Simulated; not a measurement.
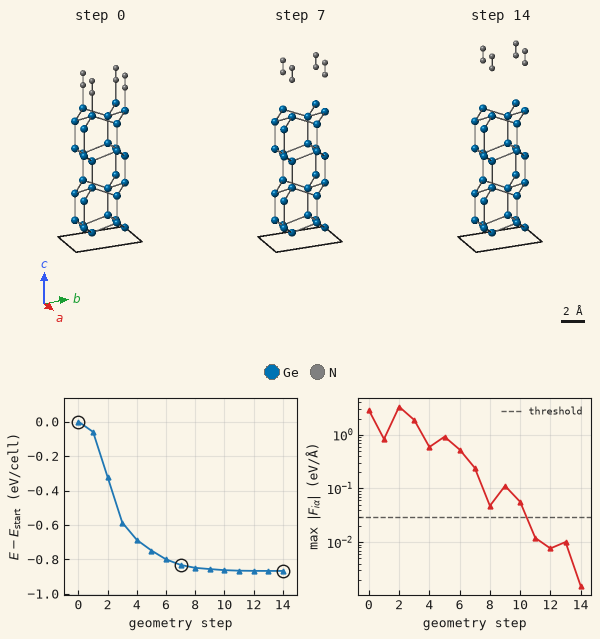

Frames of a constrained relaxation of a slab of composition Ge₄N (cut from the P6_3/mmc phase), marked on the history of the run. A ball-and-stick model of the 2 × 2 repeat of the cell, outlined in the plane, without the vacuum, seen slightly off an axis.

Case: N2 put at a top Ge site. The slab is the (0 0 1) face of Ge with N2 on it. 4 atoms are held fixed.

Theory: DFT PBEsol, scalar-relativistic, plane waves, PAW.

Input file:
```yaml
crystal:
  lattice:
    - [3.9969678639, 0.0, 0.0]
    - [-1.9984839319, 3.4614757082, 0.0]
    - [0.0, 0.0, 30.8245268541]
  atoms:
    - { symbol: Ge, position: [0.3333333333, 0.6666666667, 0.2757544354] }
    - { symbol: Ge, position: [0.6666666667, 0.3333333333, 0.3026803687] }
    - { symbol: Ge, position: [0.6666666667, 0.3333333333, 0.3827530791] }
    - { symbol: Ge, position: [0.3333333333, 0.6666666667, 0.4096790125] }
    - { symbol: Ge, position: [0.3333333333, 0.6666666667, 0.489235255] }
    - { symbol: Ge, position: [0.6666666667, 0.3333333333, 0.5168008872] }
    - { symbol: Ge, position: [0.6666666667, 0.3333333333, 0.5978940628] }
    - { symbol: Ge, position: [0.3333333333, 0.6666666667, 0.6239296009] }
    - { symbol: "N", position: [0.3333333333, 0.6666666667, 0.6927060013] }
    - { symbol: "N", position: [0.3333333333, 0.6666666667, 0.7283918694] }
basis:
  ecutwfc: 420
kpoints:
  mp_grid: { grid: [9, 9, 1] }
hamiltonian:
  xc: pbesol
scf:
  occupations: { method: gaussian, width: 0.1 }
output:
  forces: true
  eigenvalues: true
  write_density: true
  write_potential: true
  elf: true
  volumetric_format: npy
relax:
  adjacent_minimum: "off"
  f_tol: 0.03
  max_steps: 70
  constraints: [{ sites: [0, 1, 2, 3] }]
efield:
  axis: 3
  dipole_correction: true
  ramp_width: 0.04
```

Command:
```bash
dft run input.yaml --threads 2 --pin off --max-ram 5120MiB --backend cpu --events-out ev --progress --plain --runs-dir out
```

Question: Describe the path.

Answer: The largest moves, 2.26 Å, are those of N9 and N10. N10 goes along the normal (+c). By element the largest moves are N 2.26 Å, Ge 0.01 Å. The lattice vectors keep their values. Among the contacts that change: Ge8–N9 2.120 → 4.385 Å. Near contacts open: Ge8–N9 (2.12 → 4.38 Å). After 14 geometry steps the energy has fallen by 0.867 eV per cell of the calculation. Largest force component left free by the constraints: 2.9 eV/Å at the start, 0.0015 eV/Å at the end. From step 0 to 7: N atoms move most (1.18 Å), energy −0.832 eV per cell of the calculation. From step 7 to 14: N atoms move most (1.07 Å), energy −34.9 meV per cell of the calculation.

| step | E − E(0), meV/atom | largest force component, eV/Å |
| --- | --- | --- |
| 0 | 0.00 | 2.8614 |
| 1 | -5.96 | 0.8294 |
| 2 | -32.28 | 3.3180 |
| 3 | -58.60 | 1.8778 |
| 4 | -68.69 | 0.5897 |
| 5 | -74.84 | 0.9191 |
| 6 | -79.99 | 0.5287 |
| 7 | -83.21 | 0.2418 |
| 8 | -84.91 | 0.0475 |
| 9 | -85.61 | 0.1118 |
| 10 | -86.24 | 0.0564 |
| 11 | -86.55 | 0.0121 |
| 12 | -86.66 | 0.0077 |
| 13 | -86.69 | 0.0101 |
| 14 | -86.70 | 0.0015 |

Limits of the set-up: the periodic images lie only 4.0 Å apart, so the values are limited by the cell's size.

Run time: the PBEsol relaxation behind this (10 atoms in its input) took 5.9 min of wall time on 2 threads of Intel Xeon Platinum 8259CL (Skylake/Cascade Lake), with a peak memory of 0.94 GiB. The host was shared, so the time is rough. The program was a development build.
